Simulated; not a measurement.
# InS: a trial structure relaxed

Where does InS go from the start given, structure reported for this formula (Pnnm, No. 58)?

Program: an electronic-structure code. Level of theory: DFT PBE, scalar-relativistic, plane waves, PAW. These are calculated values, not measurements.

## Step 1: The starting structure

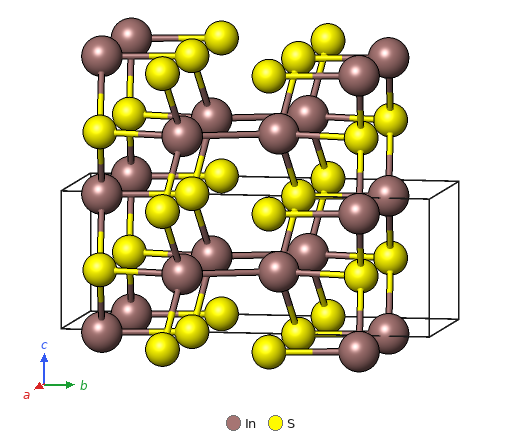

The starting structure, seen slightly off an axis (indium brown, sulfur yellow). 2×1×2 cells are drawn. Atoms on the faces are drawn again on the opposite ones.

Structure file:

```
CELL_PARAMETERS angstrom
4.44300 0.00000 0.00000
0.00000 10.64200 0.00000
0.00000 0.00000 3.94000
ATOMIC_POSITIONS crystal
In 0.12500 0.12100 0.00000
In 0.87500 0.87900 0.00000
In 0.62500 0.37900 0.50000
In 0.37500 0.62100 0.50000
S 0.99500 0.35500 0.00000
S 0.00500 0.64500 0.00000
S 0.49500 0.14500 0.50000
S 0.50500 0.85500 0.50000
```

## Step 2: Quick check of gap, pressure and forces

Input file input.yaml:

```yaml
crystal:
  lattice:
    - [4.443, 0.0, 0.0]
    - [0.0, 10.642, 0.0]
    - [0.0, 0.0, 3.94]
  atoms:
    - { symbol: In, position: [0.125, 0.121, 0.0] }
    - { symbol: In, position: [0.875, 0.879, 0.0] }
    - { symbol: In, position: [0.625, 0.379, 0.5] }
    - { symbol: In, position: [0.375, 0.621, 0.5] }
    - { symbol: S, position: [0.995, 0.355, 0.0] }
    - { symbol: S, position: [0.005, 0.645, 0.0] }
    - { symbol: S, position: [0.495, 0.145, 0.5] }
    - { symbol: S, position: [0.505, 0.855, 0.5] }
basis:
  ecutwfc: 420
kpoints:
  mp_grid: { grid: [4, 2, 4] }
hamiltonian:
  xc: pbe
scf:
  occupations: { method: gaussian, width: 0.1 }
  lower_state_search: "off"
output:
  forces: true
  stress: true
  eigenvalues: true
```

Started as:

```console
dft run input.yaml --threads 1 --pin off --max-ram 2560MiB --backend cpu --events-out ev --progress --plain --runs-dir out
```

Log, cut to the lines that bear on the results:

```text
Warning: RAYON_NUM_THREADS=1 ignored (pool sized by the plan → 1); use --threads N
[...]
Pseudopotentials: kind: paw
Pseudopotential: In, paw, valence charge 13, recommended cutoff 420 eV (normal), In.paw
Pseudopotential: S, paw, valence charge 6, recommended cutoff 420 eV (normal), S.paw
Functional definition: PBE
[...]
Crystal: 8 atoms, lattice volume = 186.293 Å³
Basis set: ecut = 420 eV, 3645 PW (Γ), exchange–correlation on 60×144×54 points (8 copies of the dense FFT grid, shifted against one another)
Bands: 46, of which v1, the nominal top of the filled ones, is band 38 counted from 1 (37 counted from 0)
Symmetry: 8 space group operations
Space group: Pnnm (ITA 58), of the structure as read, at distance tolerance 5.7e-5 Å
k-points: 18 of 32
[...]
SCF iter   1: F=—  HF=-26003.561061 eV  |F-HF|=—  |Δ(HF+E_count)|=         —  Δρ=2.32e-3  dr2=2.63e-2  ethr=1.77e-3  ⟨swp⟩=6.7  Hψ=3483  notcnv=0
[...]
SCF iter   6: F=-26003.554050 eV  HF=-26003.554050 eV  |F-HF|=3.15e-8  |Δ(HF+E_count)|=   7.68e-7  Δρ=5.48e-6  dr2=7.63e-8  ethr=1.32e-10  ⟨swp⟩=9.5  Hψ=3696  notcnv=0
[...]
SCF converged after 6 iterations
Free energy (F): -26003.554050 eV
[...]
E sigma→0 (E₀):  -26003.554050 eV
Fermi energy:    8.225246 eV
[...]
--- Forces (eV/Å), atoms counted from 1 ---
  atom   1  In    -0.09979869     0.01737614     0.00000000
  atom   2  In     0.09979869    -0.01737614     0.00000000
  atom   3  In    -0.09979869    -0.01737614     0.00000000
  atom   4  In     0.09979869     0.01737614     0.00000000
  atom   5  S      0.09039460    -0.41625929     0.00000000
  atom   6  S     -0.09039460     0.41625929     0.00000000
  atom   7  S      0.09039460     0.41625929     0.00000000
  atom   8  S     -0.09039460    -0.41625929     0.00000000
[...]
--- Stress (GPa, compression-positive) ---
        2.039322       0.000000       0.000000
        0.000000       1.739405       0.000000
        0.000000       0.000000       2.994929
  P = ⅓ Tr σ = 2.2579 GPa (22.579 kbar)
--- Band table (eV; the first three rows and the last of 18) ---
[...]
```

Run time: 19 s. Hardware: 1 thread of Arm Neoverse N1, shared host; peak memory 0.44 GiB.

The probe gives pressure 2.3 GPa, largest force 0.43 eV/Å, gap on this mesh 1.17 eV. With stress or forces this large, a rough relaxation on a coarse mesh goes ahead of the careful one.

## Step 3: Rough relaxation on the coarse mesh

input.yaml: that of step 2 with these lines changed.

```diff
@@ -27 +27,6 @@
   eigenvalues: true
+relax:
+  adjacent_minimum: "off"
+  f_tol: 0.04
+  max_steps: 70
+  cell: { stress_tol: 0.4 }
```

Started as:

```console
dft run input.yaml --threads 1 --pin off --max-ram 2560MiB --backend cpu --events-out ev --progress --plain --runs-dir out
```

Log:

```text
Warning: RAYON_NUM_THREADS=1 ignored (pool sized by the plan → 1); use --threads N
Engine: dft, aarch64-unknown-linux-gnu
[... 4 set-up lines as earlier in the session ...]
  parameter kappa = 0.804
  parameter beta = 0.06672455060314922
  exchange = pbe_x(kappa = kappa, mu = beta*pi^2/3)
  correlation = pbe_c(beta = beta)
Crystal: 8 atoms, lattice volume = 186.293 Å³
Basis set: ecut = 420 eV, 3645 PW (Γ), exchange–correlation on 60×144×54 points (8 copies of the dense FFT grid, shifted against one another)
Bands: 46, of which v1, the nominal top of the filled ones, is band 38 counted from 1 (37 counted from 0)
[... 2 set-up lines as earlier in the session ...]
k-points: 18 of 32
Non-local potential: In, projectors of the file, l = 0: 2, l = 1: 2, l = 2: 2, l = 3: 2
Non-local potential: S, projectors of the file, l = 0: 2, l = 1: 2, l = 2: 2
PAW form: soft (Blöchl's): semilocal exchange-correlation on the pseudo side does not see the compensation charge
PAW one-centre angular grid: In, 590 points (default); XC on 64 Gauss nodes
PAW one-centre angular grid: S, 110 points (default); XC on 64 Gauss nodes
Initial density: superposition of atomic densities (neutral atoms: chi_scale 0, normalization atom), corrected by the library's trained network
Initial wavefunctions: pseudopotential atomic-orbital guess
Functional: x = pbe(κ = 0.804, μ = 0.2195149727645171), c = pbe(β = 0.06672455060314922)
SCF iter   1: F=—  HF=-26003.561061 eV  |F-HF|=—  |Δ(HF+E_count)|=         —  Δρ=2.32e-3  dr2=2.63e-2  ethr=1.77e-3  ⟨swp⟩=6.7  Hψ=3483  notcnv=0
preconditioner: auto → Resta (q_TF=auto, 2.350 Å⁻¹)  ε∞=4.1  [insulator: Δε(μ)=1.155 eV  Ē_g=13.440 eV  σ=0.100 eV  W_gap=1.00  n_scr=42 (ndim 8)  ℏωp=23.7 eV  f_vac=0.000  D(μ)=0.00/eV (n_scr^D=0)  ε∞_Penn≈4.1]
SCF iter   2: F=—  HF=-26003.555056 eV  |F-HF|=—  |Δ(HF+E_count)|=   6.01e-3  Δρ=1.15e-3  dr2=5.59e-3  ethr=3.46e-5  ⟨swp⟩=2.3  Hψ=1332  notcnv=0
SCF iter   3: F=—  HF=-26003.554067 eV  |F-HF|=—  |Δ(HF+E_count)|=   9.89e-4  Δρ=2.25e-4  dr2=1.64e-4  ethr=7.35e-6  ⟨swp⟩=2.1  Hψ=1055  notcnv=0
SCF iter   4: F=—  HF=-26003.554082 eV  |F-HF|=—  |Δ(HF+E_count)|=   1.52e-5  Δρ=8.52e-5  dr2=1.53e-5  ethr=2.16e-7  ⟨swp⟩=2.9  Hψ=1429  notcnv=0
SCF iter   5: F=—  HF=-26003.554049 eV  |F-HF|=—  |Δ(HF+E_count)|=   3.35e-5  Δρ=1.86e-5  dr2=7.44e-7  ethr=2.01e-8  ⟨swp⟩=2.2  Hψ=1100  notcnv=0
SCF iter   6: F=-26003.554050 eV  HF=-26003.554050 eV  |F-HF|=3.15e-8  |Δ(HF+E_count)|=   7.67e-7  Δρ=5.49e-6  dr2=7.67e-8  ethr=1.32e-10  ⟨swp⟩=9.4  Hψ=3837  notcnv=0
SCF 1 converged in 6 iterations: F = -26003.554050 eV  dr2 = 7.67e-8
relax step   1: F+E_penalty+E_count = -26003.55404970 eV  Δ(F+E_penalty+E_count) = +0.000e0 eV  max|allowed force component| = 4.163e-1 eV/Å  Δτ_max = 0.0000 Å  P = +2.258 GPa  Ω = 186.293 Å³  (6 SCF iters, dr2 threshold 1.00e-7 eV, accepted)
Crystal: 8 atoms, lattice volume = 206.584 Å³
Basis set: ecut = 420 eV, 4047 PW (Γ), exchange–correlation on 60×144×54 points (8 copies of the dense FFT grid, shifted against one another)
Initial density: handed on by an earlier stage of this run
Initial wavefunctions: those handed on with the density
iter 1 solved again at ethr=9.91e-5 eV; its pass at ethr=3.10e-3 eV (dr2=7.53e-2 eV) is discarded
SCF iter   1: F=—  HF=-26003.626312 eV  |F-HF|=—  |Δ(HF+E_count)|=         —  Δρ=7.26e-3  dr2=7.60e-2  ethr=9.91e-5  ⟨swp⟩=1.0  Hψ=4856  notcnv=0
preconditioner: auto → Resta (q_TF=auto, 2.309 Å⁻¹)  ε∞=3.9  [insulator: Δε(μ)=1.274 eV  Ē_g=13.143 eV  σ=0.100 eV  W_gap=1.00  n_scr=48 (ndim 8)  ℏωp=22.5 eV  f_vac=0.005  D(μ)=0.00/eV (n_scr^D=0)  ε∞_Penn≈3.9]
SCF iter   2: F=—  HF=-26003.617633 eV  |F-HF|=—  |Δ(HF+E_count)|=   8.68e-3  Δρ=3.95e-3  dr2=2.35e-2  ethr=9.91e-5  ⟨swp⟩=1.0  Hψ=828  notcnv=0
SCF iter   3: F=—  HF=-26003.616976 eV  |F-HF|=—  |Δ(HF+E_count)|=   6.57e-4  Δρ=5.16e-4  dr2=5.62e-4  ethr=3.09e-5  ⟨swp⟩=2.3  Hψ=1062  notcnv=0
SCF iter   4: F=—  HF=-26003.617264 eV  |F-HF|=—  |Δ(HF+E_count)|=   2.88e-4  Δρ=1.69e-4  dr2=5.78e-5  ethr=7.39e-7  ⟨swp⟩=2.0  Hψ=1510  notcnv=0
SCF iter   5: F=—  HF=-26003.617321 eV  |F-HF|=—  |Δ(HF+E_count)|=   5.70e-5  Δρ=3.54e-5  dr2=3.14e-6  ethr=7.61e-8  ⟨swp⟩=2.1  Hψ=1192  notcnv=0
SCF iter   6: F=-26003.617325 eV  HF=-26003.617325 eV  |F-HF|=2.08e-7  |Δ(HF+E_count)|=   4.23e-6  Δρ=8.64e-6  dr2=1.58e-7  ethr=1.05e-9  ⟨swp⟩=7.1  Hψ=3661  notcnv=0
SCF 2 converged in 6 iterations: F = -26003.617325 eV  dr2 = 1.58e-7
relax step   2: F+E_penalty+E_count = -26003.61732528 eV  Δ(F+E_penalty+E_count) = -6.328e-2 eV  max|allowed force component| = 3.542e-1 eV/Å  Δτ_max = 0.1937 Å  P = -1.223 GPa  Ω = 206.584 Å³  energy of the carried Pulay correction = -4.407e-3 eV  (6 SCF iters, dr2 threshold 8.00e-7 eV, accepted)
Crystal: 8 atoms, lattice volume = 202.005 Å³
Basis set: ecut = 420 eV, 3943 PW (Γ), exchange–correlation on 60×144×54 points (8 copies of the dense FFT grid, shifted against one another)
iter 1 solved again at ethr=4.66e-5 eV; its pass at ethr=3.10e-3 eV (dr2=3.54e-2 eV) is discarded
SCF iter   1: F=—  HF=-26003.696872 eV  |F-HF|=—  |Δ(HF+E_count)|=         —  Δρ=5.65e-3  dr2=3.58e-2  ethr=4.66e-5  ⟨swp⟩=1.3  Hψ=4185  notcnv=0
preconditioner: auto → Resta (q_TF=auto, 2.318 Å⁻¹)  ε∞=3.9  [insulator: Δε(μ)=1.408 eV  Ē_g=13.269 eV  σ=0.100 eV  W_gap=1.00  n_scr=44 (ndim 8)  ℏωp=22.8 eV  f_vac=0.000  D(μ)=0.00/eV (n_scr^D=0)  ε∞_Penn≈3.9]
SCF iter   2: F=—  HF=-26003.689215 eV  |F-HF|=—  |Δ(HF+E_count)|=   7.66e-3  Δρ=2.68e-3  dr2=8.17e-3  ethr=4.66e-5  ⟨swp⟩=2.7  Hψ=1431  notcnv=0
SCF iter   3: F=—  HF=-26003.688653 eV  |F-HF|=—  |Δ(HF+E_count)|=   5.63e-4  Δρ=4.92e-4  dr2=4.28e-4  ethr=1.07e-5  ⟨swp⟩=2.1  Hψ=1514  notcnv=0
SCF iter   4: F=—  HF=-26003.688666 eV  |F-HF|=—  |Δ(HF+E_count)|=   1.36e-5  Δρ=7.28e-5  dr2=1.37e-5  ethr=5.64e-7  ⟨swp⟩=2.1  Hψ=1158  notcnv=0
SCF iter   5: F=—  HF=-26003.688676 eV  |F-HF|=—  |Δ(HF+E_count)|=   1.02e-5  Δρ=2.00e-5  dr2=1.10e-6  ethr=1.80e-8  ⟨swp⟩=2.1  Hψ=1488  notcnv=0
SCF iter   6: F=-26003.688677 eV  HF=-26003.688677 eV  |F-HF|=1.88e-8  |Δ(HF+E_count)|=   8.06e-7  Δρ=6.29e-6  dr2=1.06e-7  ethr=1.05e-9  ⟨swp⟩=6.3  Hψ=3141  notcnv=0
SCF 3 converged in 6 iterations: F = -26003.688677 eV  dr2 = 1.06e-7
relax step   3: F+E_penalty+E_count = -26003.68867716 eV  Δ(F+E_penalty+E_count) = -7.135e-2 eV  max|allowed force component| = 1.101e-1 eV/Å  Δτ_max = 0.0891 Å  P = -0.293 GPa  Ω = 202.005 Å³  energy of the carried Pulay correction = -3.453e-3 eV  (6 SCF iters, dr2 threshold 8.00e-7 eV, accepted)
[... 12 lines left out ...]
relax step   4: F+E_penalty+E_count = -26003.70305263 eV  Δ(F+E_penalty+E_count) = -1.438e-2 eV  max|allowed force component| = 5.292e-2 eV/Å  Δτ_max = 0.0572 Å  P = -0.112 GPa  Ω = 200.391 Å³  energy of the carried Pulay correction = -3.111e-3 eV  (6 SCF iters, dr2 threshold 8.00e-7 eV, accepted)
[... 12 lines left out ...]
relax step   5: F+E_penalty+E_count = -26003.71122377 eV  Δ(F+E_penalty+E_count) = -8.171e-3 eV  max|allowed force component| = 3.827e-2 eV/Å  Δτ_max = 0.0278 Å  P = +0.022 GPa  Ω = 202.254 Å³  energy of the carried Pulay correction = -3.505e-3 eV  (6 SCF iters, dr2 threshold 1.75e-7 eV, accepted)
[... 12 lines left out ...]
relax step   6: F+E_penalty+E_count = -26003.71563506 eV  Δ(F+E_penalty+E_count) = -4.411e-3 eV  max|allowed force component| = 3.443e-2 eV/Å  Δτ_max = 0.0496 Å  P = +0.048 GPa  Ω = 206.489 Å³  energy of the carried Pulay correction = -4.387e-3 eV  (7 SCF iters, accepted)
Basis set: ecut = 420 eV, 4027 PW (Γ), exchange–correlation on 72×144×54 points (8 copies of the dense FFT grid, shifted against one another)
Initial wavefunctions: pseudopotential atomic-orbital guess (no wavefunctions were taken with the density)
iter 1 solved again at ethr=2.45e-8 eV; its pass at ethr=3.10e-3 eV (dr2=1.86e-5 eV) is discarded
SCF iter   1: F=—  HF=-26003.719513 eV  |F-HF|=—  |Δ(HF+E_count)|=         —  Δρ=1.30e-4  dr2=6.42e-6  ethr=2.45e-8  ⟨swp⟩=3.6  Hψ=6002  notcnv=0
preconditioner: auto → Resta (q_TF=auto, 2.310 Å⁻¹)  ε∞=3.9  [insulator: Δε(μ)=1.689 eV  Ē_g=13.266 eV  σ=0.100 eV  W_gap=1.00  n_scr=42 (ndim 8)  ℏωp=22.5 eV  f_vac=0.000  D(μ)=0.00/eV (n_scr^D=0)  ε∞_Penn≈3.9]
SCF iter   2: F=—  HF=-26003.719639 eV  |F-HF|=—  |Δ(HF+E_count)|=   1.26e-4  Δρ=6.04e-5  dr2=1.21e-6  ethr=8.44e-9  ⟨swp⟩=2.0  Hψ=1188  notcnv=0
SCF iter   3: F=—  HF=-26003.719644 eV  |F-HF|=—  |Δ(HF+E_count)|=   5.03e-6  Δρ=1.39e-5  dr2=1.02e-7  ethr=1.59e-9  ⟨swp⟩=2.0  Hψ=1503  notcnv=0
iter 4 did not close the SCF: its close was put off for the readings that it lacked (scf_convergence_deferred on its scf_iter line)
SCF iter   4: F=-26003.719644 eV  HF=-26003.719644 eV  |F-HF|=4.62e-10  |Δ(HF+E_count)|=   2.40e-7  Δρ=5.03e-7  dr2=5.02e-10  ethr=1.35e-10  ⟨swp⟩=2.8  Hψ=1481  notcnv=0
iter 5 did not close the SCF: its close was put off for the readings that it lacked (scf_convergence_deferred on its scf_iter line)
SCF iter   5: F=-26003.719644 eV  HF=-26003.719644 eV  |F-HF|=1.09e-11  |Δ(HF+E_count)|=  6.37e-10  Δρ=1.42e-7  dr2=4.73e-11  ethr=1.00e-12  ⟨swp⟩=2.1  Hψ=1224  notcnv=0
SCF iter   6: F=-26003.719644 eV  HF=-26003.719644 eV  |F-HF|=1.46e-11  |Δ(HF+E_count)|=  1.09e-11  Δρ=4.01e-8  dr2=4.68e-12  ethr=1.00e-12  ⟨swp⟩=2.3  Hψ=2047  notcnv=0
SCF 7 converged in 6 iterations: F = -26003.719644 eV  dr2 = 4.68e-12
relax step   7: F+E_penalty+E_count = -26003.71964448 eV  Δ(F+E_penalty+E_count) = -4.009e-3 eV  max|allowed force component| = 3.415e-2 eV/Å  Δτ_max = 0.0000 Å  P = +0.043 GPa  Ω = 206.489 Å³  stress off target by 1.05e-1 GPa  SCF on the basis re-selected at this cell (its energy is not comparable with the rows above)  (6 SCF iters)
basis re-selected at this cell: Δ(F+E_penalty+E_count) = -4.009e-3 eV, ΔP = -0.006 GPa vs the last step (what re-selecting the basis moved, of the pressure what is left beyond the Pulay correction that the steps carried, after the strain that the cell walked since its last selection, with what the two solves' SCF thresholds leave and, on support functions, any second-order correction that the steps lacked; it is no measure of the basis error at this ecutwfc). The dense FFT grid was sized anew with the basis: this SCF ran on 36×72×27 points, the steps before it on 30×72×27, so part of this shift can come from that change (see relax.cell in the input reference). This SCF's stress stands 1.05e-1 GPa from its target on what of the cell is left free (relax.cell.stress_tol is 4.00e-1 GPa) and its largest allowed force component is 3.42e-2 eV/Å (relax.f_tol is 4.00e-2 eV/Å): within both
SCF converged after 6 iterations
Free energy (F): -26003.719644 eV
Harris-Foulkes:  -26003.719644 eV  (|F-HF|=1.46e-11)
Internal energy: -26003.719644 eV  (E = F + TS)
E sigma→0 (E₀):  -26003.719644 eV
Fermi energy:    6.924815 eV
--- Per-component energies (eV) ---
  E_band       = -250.172516
  E_kinetic    = 1394.214484
  E_local      = -5747.108054  (includes V_loc(G=0)·N_el)
  E_nonlocal   = 1584.456744
  E_hartree    = 2248.807137
  E_xc         = -1246.618129
  E_vxc        = -742.914521  (∫ρ·V_xc dr)
  E_paw        = -19023.074977  (= ΣΔE_a)
  E_vpaw       = -1236.435472  (= ΣTr[D̂ρ^β])
  E_aug_tail   = 0.000110  (compensation charges beyond the density's cutoff)
  E_ewald      = -5214.396960
  E_smearing   = -0.000000  (= −TS)
  E_closure    = 0.000000  (closes the sum)
  Σ components = -26003.719644   (vs F -26003.719644, Δ=0.00e0)
--- Forces (eV/Å), atoms counted from 1 ---
  atom   1  In    -0.03415450    -0.01373605     0.00000000
  atom   2  In     0.03415450     0.01373605     0.00000000
  atom   3  In    -0.03415450     0.01373605     0.00000000
  atom   4  In     0.03415450    -0.01373605     0.00000000
  atom   5  S      0.01905826    -0.01114680     0.00000000
  atom   6  S     -0.01905826     0.01114680     0.00000000
  atom   7  S      0.01905826     0.01114680     0.00000000
  atom   8  S     -0.01905826    -0.01114680     0.00000000
  max |Σ_I F_I| component: 3.47e-18 eV/Å
--- Stress (GPa, compression-positive) ---
        0.105004       0.000000       0.000000
        0.000000      -0.035577       0.000000
        0.000000       0.000000       0.059050
  P = ⅓ Tr σ = 0.0428 GPa (0.428 kbar)
--- Band table (eV; the first three rows and the last of 18) ---
  k-point 0: bands = ["-8.0393", "-8.0293", "-7.8683", "-7.7769", "-7.7271", "-7.7120", "-7.7052", "-7.6717", "-7.6571", "-7.6555", "-7.6441", "-7.6369", "-7.5962", "-7.5958", "-7.5952", "-7.5184", "-7.4870", "-7.4487", "-7.3972", "-7.3652", "-6.5745", "-6.2678", "-5.1227", "-4.7121", "0.5541", "1.6917", "2.3715", "2.7534", "3.6358", "3.6685", "3.8077", "4.1619", "4.4183", "4.5407", "4.9022", "5.2924", "5.4462", "5.8564", "7.7674", "8.9412", "9.5780", "9.9243", "10.3683", "10.4927", "10.8190", "11.4347"]
  k-point 1: bands = ["-8.0254", "-8.0129", "-7.8588", "-7.8438", "-7.8155", "-7.8141", "-7.7117", "-7.6866", "-7.6770", "-7.6341", "-7.6164", "-7.6159", "-7.6102", "-7.5924", "-7.5649", "-7.5164", "-7.4956", "-7.4884", "-7.3745", "-7.3423", "-6.1244", "-5.8460", "-5.0376", "-4.6909", "0.2703", "1.4219", "1.6600", "2.8303", "2.8503", "3.4774", "3.7183", "3.9990", "4.1888", "4.8030", "4.9314", "5.2333", "5.5070", "5.5431", "8.6179", "9.0647", "9.1478", "10.0605", "10.4394", "10.6251", "10.6927", "11.5694"]
  k-point 2: bands = ["-7.9882", "-7.9882", "-7.9568", "-7.9568", "-7.8373", "-7.8373", "-7.7099", "-7.7099", "-7.6445", "-7.6445", "-7.6153", "-7.6153", "-7.5755", "-7.5755", "-7.5317", "-7.5317", "-7.5047", "-7.5047", "-7.3392", "-7.3392", "-5.3126", "-5.3126", "-5.0517", "-5.0517", "0.2946", "0.2946", "1.4537", "1.4537", "3.5872", "3.5872", "4.0289", "4.0289", "4.5324", "4.5324", "5.2361", "5.2361", "5.2417", "5.2417", "8.6004", "8.6004", "9.0460", "9.0460", "10.5679", "10.5679", "10.6032", "10.6032"]
  k-point 17: bands = ["-8.0208", "-8.0208", "-8.0033", "-8.0033", "-7.8331", "-7.8331", "-7.7221", "-7.7221", "-7.6338", "-7.6338", "-7.6089", "-7.6089", "-7.5703", "-7.5703", "-7.5266", "-7.5266", "-7.4967", "-7.4967", "-7.3413", "-7.3413", "-5.1272", "-5.1272", "-4.9309", "-4.9309", "0.8546", "0.8546", "1.0686", "1.0686", "3.1393", "3.1393", "3.2461", "3.2461", "4.0113", "4.0113", "4.1336", "4.1336", "5.6644", "5.6644", "8.0704", "8.0704", "10.1668", "10.1668", "10.2530", "10.2530", "12.4478", "12.4478"]
--- Relaxed structure (6 steps of the walk, 6 accepted, 1 SCFs on fresh bases) ---
  F+E_penalty+E_count = -26003.71964448 eV   max|allowed force component| = 3.415e-2 eV/Å   (the final SCF, on the basis selected at the relaxed cell)
  cell:  # Å, volume = 206.4888 Å³
    - [4.7894033044356314, 0.0, 0.0]
    - [0.0, 10.726130229866827, 0.0]
    - [0.0, 0.0, 4.019499313847768]
  atoms:
    - { symbol: In, position: [0.12305216287651156, 0.1203309511115476, 0.0] }
    - { symbol: In, position: [0.8769478371234884, 0.8796690488884525, 0.0] }
    - { symbol: In, position: [0.6230521628765114, 0.37966904888845243, 0.5] }
    - { symbol: In, position: [0.37694783712348845, 0.6203309511115477, 0.5] }
    - { symbol: S, position: [0.9511249786399244, 0.34492470874675063, 0.0] }
    - { symbol: S, position: [0.048875021360075606, 0.6550752912532495, 0.0] }
    - { symbol: S, position: [0.4511249786399244, 0.15507529125324937, 0.5] }
    - { symbol: S, position: [0.5488750213600756, 0.8449247087467505, 0.5] }
```

Run time: 2.6 min. Hardware: 1 thread of Arm Neoverse N1, shared host; peak memory 0.48 GiB.

The steps of the relaxation:

```csv
step,energy from step 1 (eV/cell),largest force component (eV/Å),pressure (GPa),volume (Å³)
1,0.0000,0.4163,2.26,186.29
2,-0.0633,0.3542,-1.22,206.58
3,-0.1346,0.1101,-0.29,202.01
4,-0.1490,0.0529,-0.11,200.39
5,-0.1572,0.0383,0.02,202.25
6,-0.1616,0.0344,0.05,206.49
7,-0.1656,0.0342,0.04,206.49
```

Step 1 is the start. Step 7 repeats the geometry before it on a plane-wave basis chosen anew for that cell, so its energy need not be comparable with the rows above.

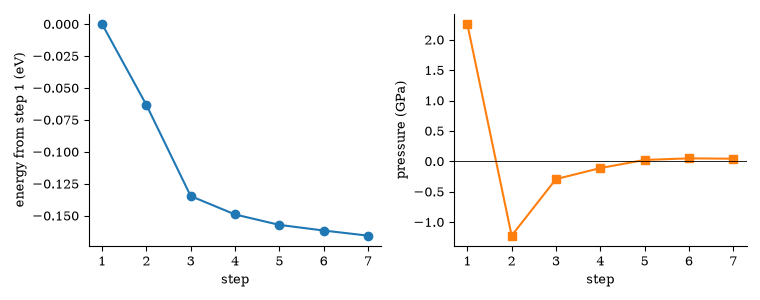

Energy and pressure along the relaxation.

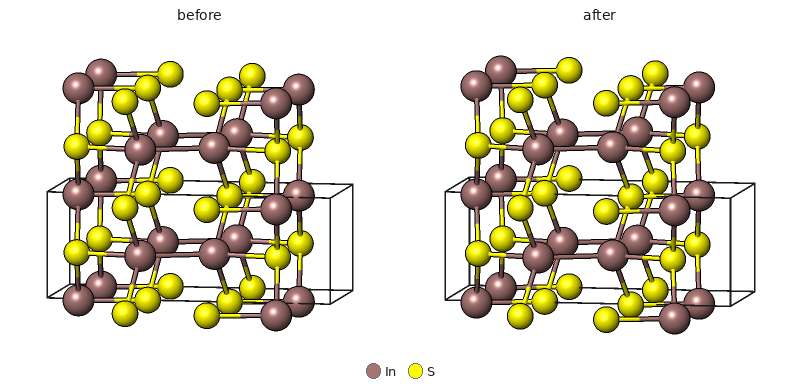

The structure before (left) and after (right) the relaxation, drawn at the same scale.

|  | before | after | change |
| --- | --- | --- | --- |
| a (Å) | 4.443 | 4.789 | +7.8 % |
| b (Å) | 10.642 | 10.726 | +0.8 % |
| c (Å) | 3.940 | 4.019 | +2.0 % |
| volume (Å³/atom) | 23.29 | 25.81 | +10.8 % |
| shortest distance (Å) | 2.556 | 2.546 | -0.4 % |
| space group (0.01 Å) | Pnnm | Pnnm | same |

The run keeps the 8 symmetry operations of the start, so it could not have lowered the symmetry.

(Continued in part 2 of 2.)
